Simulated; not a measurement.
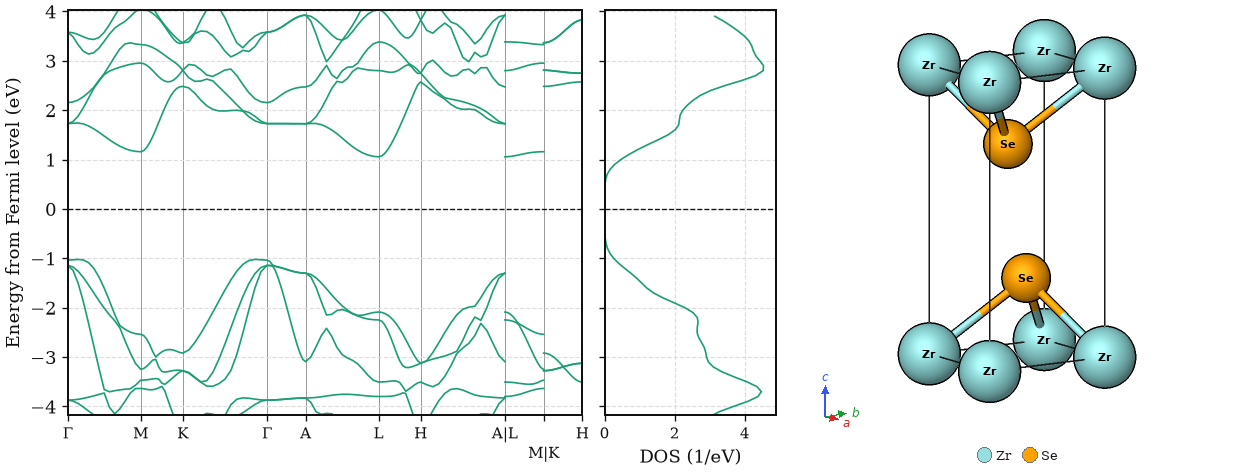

Band structure and density of states, beside the structure. Energies are counted from the Fermi level. The DOS curve is built from the levels of the k mesh with Gaussians 0.55 eV wide, which also blur the band edges; ripples of that width can come from the mesh.

Input of the run:

```yaml
crystal:
  lattice:
    - [3.798, 0.0, 0.0]
    - [-1.899, 3.2891644836, 0.0]
    - [0.0, 0.0, 6.192]
  atoms:
    - { symbol: Zr, position: [0.0, 0.0, 0.0] }
    - { symbol: Se, position: [0.6666666667, 0.3333333333, 0.75] }
    - { symbol: Se, position: [0.3333333333, 0.6666666667, 0.25] }
hamiltonian:
  xc: r2scan
  pseudopotentials: { kind: paw }
  hubbard: { sites: [{ species: Zr, l: d, u_eff: 6.2 }] }
kpoints:
  mp_grid: { grid: [8, 8, 5] }
  band_path:
    path:
      - [[0.0, 0.0, 0.0], [0.5, 0.0, 0.0], [0.3333333333, 0.3333333333, 0.0], [0.0, 0.0, 0.0], [0.0, 0.0, 0.5], [0.5, 0.0, 0.5], [0.3333333333, 0.3333333333, 0.5], [0.0, 0.0, 0.5]]
      - [[0.5, 0.0, 0.5], [0.5, 0.0, 0.0]]
      - [[0.3333333333, 0.3333333333, 0.0], [0.3333333333, 0.3333333333, 0.5]]
    npoints: 14
scf:
  occupations: { method: fermi_dirac, width: 0.05 }
  n_extra_bands: 7
output:
  forces: true
  stress: true
  eigenvalues: true
  fatbands: true
  write_density: true
  write_potential: true
  elf: true
  volumetric_format: npy
```

System: CdI2-type ZrSe₂, space group P-3m1 (No. 164), 3 atoms in the cell.

Method: r2SCAN, Zr d U = 6.2 eV, built-in PAW, no spin polarisation, no spin-orbit coupling, 8×8×5 k mesh, 500 eV cutoff.

Read off the fundamental gap and say whether it is direct.

The material is gapped. The gap along this path is 2.08 eV and indirect, from the valence-band top between K and Γ to the conduction-band bottom at L; the smallest direct gap is 2.75 eV, between Γ and M. At Γ the top valence band lies only 0.01 eV lower.

How much do the top valence band and the lowest conduction band disperse along the path?

The top valence band spans 2.2 eV and the lowest conduction band 1.5 eV.

What are the direct gaps at K, Γ and M?

The direct gaps are 5.40 eV at K, 2.76 eV at Γ and 3.70 eV at M.

Where is the tallest peak of the filled states in the window?

Within the window shown, the tallest peak of the filled states lies 2.7 eV under the valence-band top, at about 4.5 states per eV and cell.

Spin-orbit coupling is left out, which matters for Se. The PAW data sets were made with another functional. The cell is at 7 GPa in this functional.

Time and hardware: the r2SCAN+U band structure behind this (3 atoms in its input) took 11 s on 2 threads of Intel Xeon at 2.6 GHz (Ice Lake). The command was `dft run input.yaml --threads 2 --pin off --max-ram 5120MiB --backend cpu --events-out ev --progress --plain --runs-dir out`. The host was shared with other jobs. The program was a development build.
